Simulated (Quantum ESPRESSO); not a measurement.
## La₂O₃: band-structure run (part 2 of 2)

Continued. System: La₂O₃ (P-3m1, 5 atoms in the cell). Method: Kohn-Sham DFT of a periodic cell, LDA, GBRV 1.5 LDA, no spin polarisation (Quantum ESPRESSO 7.5); cutoff 612.26 eV, 8×8×5 k-mesh, fermi-dirac of 0.05 eV. The structure derives from a Materials Project entry.

Geometry of the input (Å; fractional positions):
```
3.9308  0.0000  0.0000
-1.9654  3.4042  0.0000
0.0000  0.0000  6.1120
La 0.3333  0.6667  0.2462
La 0.6667  0.3333  0.7538
O  0.0000  0.0000  0.0000
O  0.3333  0.6667  0.6459
O  0.6667  0.3333  0.3541
```

Log, continued:
```
   -20.2073 -20.1278  -6.9803  -5.8619  -5.6662  -3.6042  -3.6042  -3.5013
    -3.5013  -3.0547  -2.5002   6.8066   6.8066   6.9290   7.6059   7.6059
     8.4202   8.8049   9.2272   9.2272  14.1592  14.2797  14.2798  14.6198
    15.0394  15.0397  15.1321  15.1956

          k = 0.0000 0.1555 0.0000 (  2807 PWs)   bands (ev):

   -20.2610 -20.0322  -7.1666  -6.1126  -5.6318  -3.7371  -3.4513  -3.4087
    -3.3563  -3.2293  -2.4483   7.0604   7.2768   7.3205   7.4320   7.5024
     8.2391   8.9056   9.1258   9.3519  13.9012  14.1293  14.2401  14.6593
    14.9676  14.9946  15.1335  15.2414

          k = 0.0000 0.1555 0.1385 (  2797 PWs)   bands (ev):

   -20.2402 -20.0544  -7.1362  -6.1448  -5.6184  -3.7020  -3.5197  -3.4892
    -3.3957  -3.1314  -2.3826   7.0069   7.1633   7.1968   7.4296   7.6167
     8.2995   9.0215   9.0307   9.2889  13.9173  14.1768  14.3415  14.7756
    14.9246  15.0042  15.0511  15.1748

          k = 0.0000 0.1555 0.2771 (  2779 PWs)   bands (ev):

   -20.1857 -20.1111  -7.0691  -6.2052  -5.6322  -3.6352  -3.6339  -3.5581
    -3.3731  -3.0386  -2.3394   6.9536   6.9837   7.0175   7.4704   7.7925
     8.2154   8.9477   9.0857   9.3613  14.0091  14.3607  14.3874  14.6827
    15.0004  15.0221  15.0590  15.1864

          k = 0.0000 0.3109 0.0000 (  2802 PWs)   bands (ev):

   -20.1926 -20.0089  -7.2349  -6.7229  -5.8556  -3.8767  -3.5590  -3.5109
    -3.3452  -2.7616  -2.1956   6.9831   7.4544   7.6522   7.7798   7.8872
     8.5141   8.6335   9.1463   9.2936  13.6790  14.2318  14.5265  14.8843
    14.9189  15.0090  15.1379  15.1913

          k = 0.0000 0.3109 0.1385 (  2812 PWs)   bands (ev):

   -20.1759 -20.0263  -7.2696  -6.7934  -5.6171  -3.8337  -3.7385  -3.5589
    -3.4996  -2.5977  -2.1290   7.0291   7.4228   7.6134   7.7682   7.8435
     8.1951   8.9904   9.0991   9.1492  13.9333  14.0989  14.5938  14.7758
    14.9375  14.9977  15.0716  15.1873

          k = 0.0000 0.3109 0.2771 (  2812 PWs)   bands (ev):

   -20.1322 -20.0712  -7.3021  -6.8228  -5.4760  -3.8470  -3.7413  -3.6564
    -3.4905  -2.5929  -2.0677   7.0967   7.1525   7.3990   7.6918   7.8878
     8.1745   8.9180   9.1550   9.3995  14.0313  14.2346  14.5502  14.7069
    14.9665  14.9843  15.0918  15.1378

          k = 0.0000 0.4664 0.0000 (  2816 PWs)   bands (ev):

   -20.1140 -19.9939  -7.4086  -7.2272  -5.7135  -4.0209  -4.0024  -3.5770
    -3.4244  -2.2602  -1.9551   7.1412   7.5070   7.6555   8.1099   8.5023
     8.5963   8.7898   9.1870   9.2199  13.4212  14.2774  14.7906  14.8477
    14.8533  15.0353  15.0788  15.0927

          k = 0.0000 0.4664 0.1385 (  2808 PWs)   bands (ev):

   -20.1033 -20.0047  -7.4616  -7.2791  -5.4474  -4.1286  -3.9587  -3.6269
    -3.5511  -2.1793  -1.9285   7.0049   7.5604   7.7503   8.1732   8.2816
     8.3515   8.9886   9.1384   9.1821  13.7148  14.1773  14.7503  14.7636
    14.9211  15.0060  15.0803  15.0847

          k = 0.0000 0.4664 0.2771 (  2814 PWs)   bands (ev):

   -20.0747 -20.0334  -7.5610  -7.2623  -5.3351  -3.9544  -3.8536  -3.7401
    -3.6449  -2.3915  -1.7719   6.7323   7.3225   7.8650   8.1154   8.2863
     8.3257   9.0216   9.0423   9.4428  14.0073  14.1474  14.6669  14.7193
    14.9776  14.9821  15.0801  15.0850

          k = 0.0000-0.6218 0.0000 (  2806 PWs)   bands (ev):

   -20.0738 -19.9948  -7.4627  -7.4509  -5.5391  -4.3026  -4.0515  -3.6053
    -3.4529  -2.0003  -1.9441   7.2662   7.5092   7.5643   8.2269   8.7565
     8.8048   8.8888   9.1086   9.2331  13.3175  14.2820  14.7931  14.8263
    14.9277  14.9854  15.0272  15.0847

          k = 0.0000-0.6218 0.1385 (  2810 PWs)   bands (ev):

   -20.0664 -20.0021  -7.5900  -7.3836  -5.4890  -4.1287  -4.0118  -3.6509
    -3.5418  -2.2343  -1.7493   6.8908   7.5589   7.6283   8.3178   8.6251
     8.7433   8.9712   9.1387   9.2705  13.4912  14.2789  14.7730  14.8341
    14.9359  14.9596  15.0274  15.0618

          k = 0.0000-0.6218 0.2771 (  2826 PWs)   bands (ev):

   -20.0476 -20.0206  -7.6860  -7.3855  -5.3815  -3.9055  -3.8216  -3.7666
    -3.6883  -2.4865  -1.6091   6.5160   7.3858   7.9211   8.4313   8.4984
     8.5606   8.8498   9.1642   9.4882  13.8380  14.1913  14.7074  14.8575
    14.9083  14.9713  15.0292  15.0544

          k = 0.1346 0.2332 0.0000 (  2810 PWs)   bands (ev):

   -20.2134 -20.0152  -7.2001  -6.5366  -5.8678  -3.8621  -3.5309  -3.4368
    -3.1723  -3.0366  -2.2645   6.9947   7.4488   7.6167   7.6502   7.6508
     8.5581   8.7347   8.9635   9.3646  13.8016  14.1384  14.4669  14.8263
    14.9742  14.9765  15.1643  15.1892

          k = 0.1346 0.2332 0.1385 (  2813 PWs)   bands (ev):

   -20.1952 -20.0343  -7.2100  -6.5769  -5.7730  -3.8455  -3.5835  -3.4850
    -3.3102  -2.8585  -2.2412   7.0088   7.2941   7.5086   7.5604   7.8910
     8.1776   8.9217   9.1530   9.3109  13.8192  14.2292  14.5272  14.7787
    14.9850  15.0148  15.0544  15.1962

          k = 0.1346 0.2332 0.2771 (  2805 PWs)   bands (ev):

   -20.1479 -20.0831  -7.2181  -6.6472  -5.6056  -3.7798  -3.7289  -3.6483
    -3.2928  -2.7198  -2.2043   7.0074   7.2336   7.3727   7.4517   7.8010
     8.1203   9.0365   9.1678   9.3832  13.9727  14.2977  14.5759  14.6754
    14.9601  15.0270  15.0586  15.1709

          k = 0.1346 0.3886 0.0000 (  2808 PWs)   bands (ev):

   -20.1390 -19.9966  -7.3449  -7.0321  -5.9002  -4.0893  -3.6645  -3.6300
    -3.3057  -2.5149  -1.9431   7.1429   7.5268   7.7546   7.9291   8.2513
     8.6038   8.6773   9.0617   9.2948  13.5605  14.1638  14.6657  14.8148
    14.9546  15.0185  15.0912  15.1423

          k = 0.1346 0.3886 0.1385 (  2814 PWs)   bands (ev):

   -20.1260 -20.0099  -7.3797  -7.1036  -5.6912  -4.0875  -3.7659  -3.5871
    -3.4551  -2.3377  -1.9910   7.1258   7.4929   7.7074   8.0012   8.1372
     8.1859   8.9716   9.1767   9.2188  13.7801  14.1395  14.6086  14.8335
    14.9141  15.0144  15.0849  15.1287

          k = 0.1346 0.3886 0.2771 (  2814 PWs)   bands (ev):

   -20.0920 -20.0443  -7.4416  -7.1380  -5.5242  -3.9595  -3.8945  -3.6622
    -3.4232  -2.2939  -2.0187   7.0473   7.2465   7.6934   7.7186   8.0196
     8.4363   8.9645   9.1956   9.4302  14.0650  14.1543  14.5114  14.7982
    14.9167  15.0256  15.0857  15.1332

          k = 0.1346 0.5441 0.0000 (  2829 PWs)   bands (ev):

   -20.0747 -19.9941  -7.4641  -7.3706  -5.7544  -4.2414  -3.9313  -3.7291
    -3.3830  -2.0876  -1.8306   7.3452   7.6101   7.7047   8.1170   8.6024
     8.7792   8.8410   9.1251   9.1438  13.3863  14.2035  14.6519  14.8001
    14.9289  15.0155  15.0529  15.1096

          k = 0.1346 0.5441 0.1385 (  2821 PWs)   bands (ev):

   -20.0673 -20.0012  -7.5226  -7.3936  -5.6352  -4.1687  -3.9064  -3.7707
    -3.4479  -2.0613  -1.8581   7.0635   7.6434   7.7417   8.2076   8.4132
     8.5822   8.9891   9.0835   9.3234  13.5874  14.1837  14.6245  14.8500
    14.9338  14.9627  15.0665  15.0795

          k = 0.1346 0.5441 0.2771 (  2821 PWs)   bands (ev):

   -20.0481 -20.0201  -7.6192  -7.3912  -5.5616  -3.9949  -3.8864  -3.6598
    -3.5724  -2.2630  -1.7709   6.7121   7.4197   7.9057   8.1423   8.4215
     8.5097   8.9366   9.2333   9.4807  13.9209  14.1158  14.6005  14.8366
    14.9130  14.9814  15.0585  15.0873

          k = 0.2692 0.4664 0.0000 (  2826 PWs)   bands (ev):

   -20.0755 -19.9934  -7.4534  -7.2904  -5.9504  -4.2105  -3.8748  -3.7759
    -3.3072  -2.1748  -1.7371   7.5134   7.5954   7.9154   8.1479   8.4190
     8.5154   8.7901   9.0570   9.2297  13.4465  14.1367  14.5231  14.7767
    14.9684  15.0060  15.0374  15.1290

          k = 0.2692 0.4664 0.1385 (  2818 PWs)   bands (ev):

   -20.0677 -20.0010  -7.4889  -7.3283  -5.8825  -4.1219  -3.9729  -3.7025
    -3.2625  -2.1884  -1.8012   7.2800   7.6334   7.8071   7.9133   8.2896
     8.7081   8.9612   9.1078   9.3113  13.5634  14.2437  14.4891  14.7948
    14.9683  14.9806  15.0390  15.1219

          k = 0.2692 0.4664 0.2771 (  2814 PWs)   bands (ev):

   -20.0478 -20.0206  -7.5420  -7.3852  -5.7788  -4.1181  -3.8899  -3.6488
    -3.2374  -2.1419  -1.9659   7.0384   7.3539   7.6661   7.9565   8.2455
     8.8406   8.9450   9.1943   9.5005  13.8501  14.3124  14.3765  14.8390
    14.9070  14.9749  15.0663  15.1059

          k = 0.2692 0.6218 0.0000 (  2828 PWs)   bands (ev):

   -20.0371 -20.0039  -7.4631  -7.4247  -5.9752  -4.1431  -3.9594  -3.9430
    -3.3453  -1.9117  -1.7518   7.6786   7.8636   7.9304   8.1048   8.4162
     8.6848   8.6893   8.8602   9.3745  13.3218  14.1963  14.4344  14.6794
    14.9800  15.0138  15.0350  15.1288

          k = 0.2692 0.6218 0.1385 (  2831 PWs)   bands (ev):

   -20.0338 -20.0068  -7.5124  -7.4401  -5.9481  -4.0849  -3.9955  -3.8510
    -3.2703  -1.9771  -1.8132   7.3502   7.7031   7.8697   8.0704   8.3522
     8.7444   8.8889   9.0889   9.3638  13.4425  14.2782  14.5163  14.6551
    14.9533  15.0125  15.0391  15.0968

          k = 0.2692 0.6218 0.2771 (  2818 PWs)   bands (ev):

   -20.0257 -20.0144  -7.5748  -7.4779  -5.9022  -4.2163  -3.7698  -3.6867
    -3.2020  -2.0988  -1.9246   6.9979   7.4091   7.8197   8.0572   8.2903
     8.8789   9.0034   9.3377   9.3738  13.7064  14.2894  14.5898  14.6217
    14.8909  15.0342  15.0519  15.0677

          k = 0.0000 0.1555-0.1385 (  2797 PWs)   bands (ev):

   -20.2401 -20.0545  -7.1276  -6.1202  -5.6830  -3.7218  -3.5043  -3.4671
    -3.3310  -3.1147  -2.4505   7.0003   7.0330   7.2552   7.4920   7.6353
     8.2910   8.7905   9.2320   9.3512  13.8720  14.2293  14.3335  14.7998
    14.9465  14.9971  15.0417  15.2331

          k = 0.0000 0.1555-0.2771 (  2779 PWs)   bands (ev):

   -20.1856 -20.1113  -7.0629  -6.1946  -5.6677  -3.6631  -3.6275  -3.5288
    -3.3314  -3.0298  -2.3790   6.9231   6.9263   7.0805   7.5150   7.7764
     8.1573   8.9398   9.2152   9.3081  13.9878  14.3188  14.5315  14.6135
    15.0158  15.0330  15.0615  15.1703

          k = 0.0000 0.3109-0.1385 (  2812 PWs)   bands (ev):

   -20.1754 -20.0268  -7.2567  -6.6952  -5.8845  -3.8540  -3.5356  -3.5083
    -3.1978  -2.9333  -2.1724   6.9622   7.2585   7.5601   7.6714   8.0969
     8.1114   8.9689   9.2030   9.4154  13.6221  14.4497  14.5160  14.8208
    14.9371  15.0153  15.1266  15.1682

          k = 0.0000 0.3109-0.2771 (  2812 PWs)   bands (ev):

   -20.1314 -20.0720  -7.2919  -6.7816  -5.6398  -3.7740  -3.6972  -3.6219
    -3.3454  -2.7522  -2.0929   6.9883   7.2527   7.2927   7.6457   7.8378
     8.2359   9.0720   9.2269   9.3991  13.8582  14.4689  14.5219  14.6630
    14.9743  14.9897  15.0925  15.1267

          k = 0.0000 0.4664-0.1385 (  2808 PWs)   bands (ev):

   -20.1024 -20.0057  -7.4947  -7.1601  -5.7651  -3.9701  -3.7419  -3.6135
    -3.4544  -2.5310  -1.8299   6.9315   7.4674   7.4733   8.0087   8.5046
     8.6644   9.1042   9.1158   9.3232  13.4480  14.4314  14.6844  14.8276
    14.8972  14.9962  15.0926  15.1035

          k = 0.0000 0.4664-0.2771 (  2814 PWs)   bands (ev):

   -20.0733 -20.0348  -7.5663  -7.2145  -5.5341  -3.8726  -3.7198  -3.6862
    -3.5659  -2.6143  -1.7410   6.6855   7.3175   7.6244   8.0208   8.3297
     8.6300   8.9796   9.2245   9.4359  13.7742  14.3714  14.6314  14.7282
    14.9512  14.9898  15.0727  15.0822

          k =-0.1346 0.3886-0.1385 (  2814 PWs)   bands (ev):

   -20.1255 -20.0103  -7.3924  -7.0272  -5.8654  -4.0289  -3.7252  -3.5800
    -3.2262  -2.6227  -1.9304   7.0662   7.5090   7.5784   7.7119   8.2583
     8.4621   9.0628   9.1342   9.3285  13.5829  14.3430  14.6017  14.7827
    14.9629  15.0102  15.0837  15.1382

          k =-0.1346 0.3886-0.2771 (  2814 PWs)   bands (ev):

   -20.0913 -20.0450  -7.4441  -7.1058  -5.6311  -3.9188  -3.8546  -3.6648
    -3.2916  -2.4883  -1.9567   6.9900   7.3072   7.5551   7.6390   8.0678
     8.6091   8.9265   9.2825   9.4288  13.8756  14.3934  14.4586  14.7699
    14.9396  15.0192  15.0665  15.1403

          k =-0.1346 0.5441-0.1385 (  2821 PWs)   bands (ev):

   -20.0668 -20.0018  -7.5535  -7.3287  -5.7557  -4.1076  -3.8270  -3.7983
    -3.3686  -2.2669  -1.7579   7.0145   7.5954   7.6726   8.0598   8.5393
     8.8859   8.9836   9.1200   9.2362  13.4872  14.2831  14.6687  14.7846
    14.9262  14.9950  15.0587  15.0747

          k =-0.1346 0.5441-0.2771 (  2821 PWs)   bands (ev):

   -20.0473 -20.0210  -7.6264  -7.3668  -5.6294  -3.9918  -3.8589  -3.6786
    -3.4449  -2.3921  -1.7304   6.6871   7.4290   7.7715   8.1450   8.4321
     8.6299   8.9993   9.2477   9.4554  13.8164  14.2113  14.6270  14.7912
    14.9349  14.9810  15.0415  15.0747

     the Fermi energy is    11.2632 ev

!    total energy              =    -302.12769585 Ry
     estimated scf accuracy    <          9.6E-10 Ry
     smearing contrib. (-TS)   =      -0.00000000 Ry
     internal energy E=F+TS    =    -302.12769585 Ry

     The total energy is F=E-TS. E is the sum of the following terms:
     one-electron contribution =     -25.74230712 Ry
     hartree contribution      =      39.09818895 Ry
     xc contribution           =    -119.65066983 Ry
     ewald contribution        =    -195.83290784 Ry

     convergence has been achieved in  15 iterations

     negative rho (up, down):  1.246E-01 0.000E+00

     Forces acting on atoms (cartesian axes, Ry/au):

     atom    1 type  1   force =     0.00000000    0.00000000    0.00557202
     atom    2 type  1   force =     0.00000000    0.00000000   -0.00557202
     atom    3 type  2   force =    -0.00000000    0.00000000    0.00000000
     atom    4 type  2   force =     0.00000000    0.00000000   -0.00076293
     atom    5 type  2   force =     0.00000000    0.00000000    0.00076293

     Total force =     0.007954     Total SCF correction =     0.000011

     Computing stress (Cartesian axis) and pressure

     negative rho (up, down):  1.246E-01 0.000E+00
          total   stress  (Ry/bohr**3)                   (kbar)     P=      -59.20
  -0.00041296  -0.00000000   0.00000000          -60.75       -0.00        0.00
  -0.00000000  -0.00041296   0.00000000           -0.00      -60.75        0.00
   0.00000000   0.00000000  -0.00038139            0.00        0.00      -56.11

=------------------------------------------------------------------------------=
   JOB DONE.
=------------------------------------------------------------------------------=
```

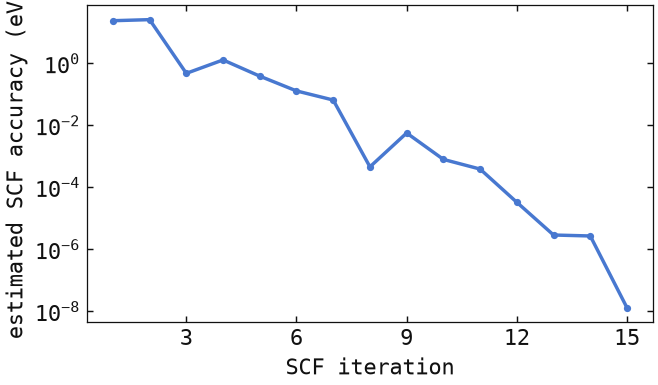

*Convergence of the self-consistent field: estimated SCF accuracy against the iteration.*

The field takes 15 iterations in all.

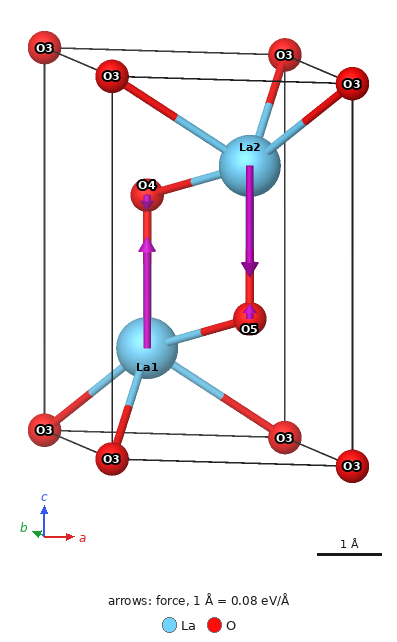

*Forces on the atoms as pink arrows (ball-and-stick view of the cell of the calculation, seen slightly off an axis; atoms are numbered from 1 in the order of the input).*

The largest act on La1, La2 (0.14 eV/Å). The geometry is not a stationary point of this energy.

Summary:

```json
{"quantity": "outcome", "value": "converged"}
{"quantity": "space group (tolerance 0.01 Å)", "value": "P-3m1 (164)"}
{"quantity": "electrons treated", "value": "40"}
{"quantity": "free energy", "value": "−4110.6567 eV"}
{"quantity": "Fermi energy of the self-consistent step", "value": "11.263 eV"}
{"quantity": "gap on the k-point mesh", "value": "3.82 eV"}
{"quantity": "gap on the band path", "value": "3.75 eV"}
{"quantity": "pressure", "value": "−5.92 GPa"}
{"quantity": "largest force (length of the vector)", "value": "0.143 eV/Å"}
{"quantity": "hardware", "value": "2 threads of Arm Neoverse V2, 112 GiB of memory available, shared host"}
{"quantity": "wall time", "value": "2.1 min (CPU time 4.3 min)"}
{"quantity": "peak memory", "value": "0.76 GiB"}
```

Notes:

Notes on the run: eigenvalues not converged; negative rho. The cell is under a tension of 5.9 GPa at this level, so it is not at its equilibrium volume.
